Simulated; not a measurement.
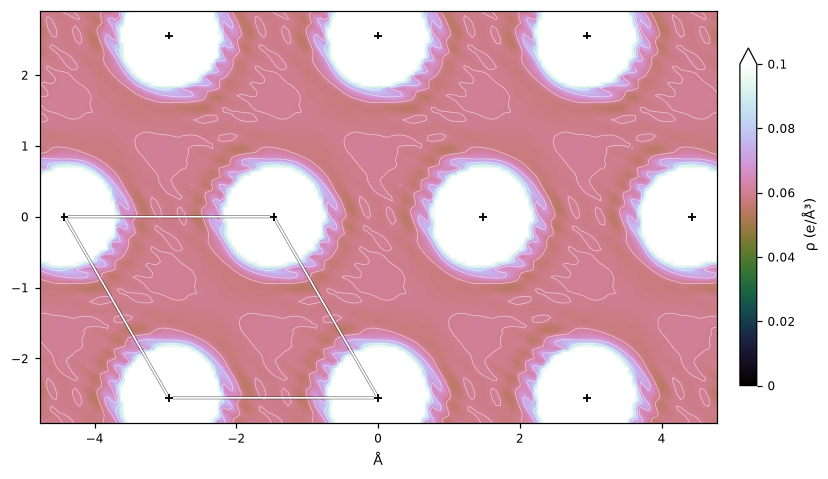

The valence pseudo-density on a plane through atoms (crosses mark nuclei in the plane).

Level of theory: DFT PBE+D3(BJ), scalar-relativistic, plane waves, PAW.

Candidates:
A. MgH2Cl2O, a = 8.85 Å, b = 3.63 Å, c = 11.30 Å, α = 90.00°, β = 90.00°, γ = 90.00°. Space group Pnma.
B. Li, a = 2.95 Å, b = 2.95 Å, c = 21.79 Å, α = 90.00°, β = 90.00°, γ = 120.00°. Space group R-3m; computed without spin polarisation.

**Which system is this?**

Candidate B: Li on the (001) plane of the conventional cell, which holds Li. Li–Li (2.95 Å): ρ at the midpoint is about 0.06 e/Å³.

Time and hardware: of two timed runs behind this (PBE+D3(BJ) cell relaxation), the shorter needed 14 s of wall time and the longer 2 min, on 1 to 4 threads of Intel Xeon 6975P-C (Granite Rapids) or Intel Xeon Platinum 8259CL (Skylake/Cascade Lake). Shared hosts; development build.
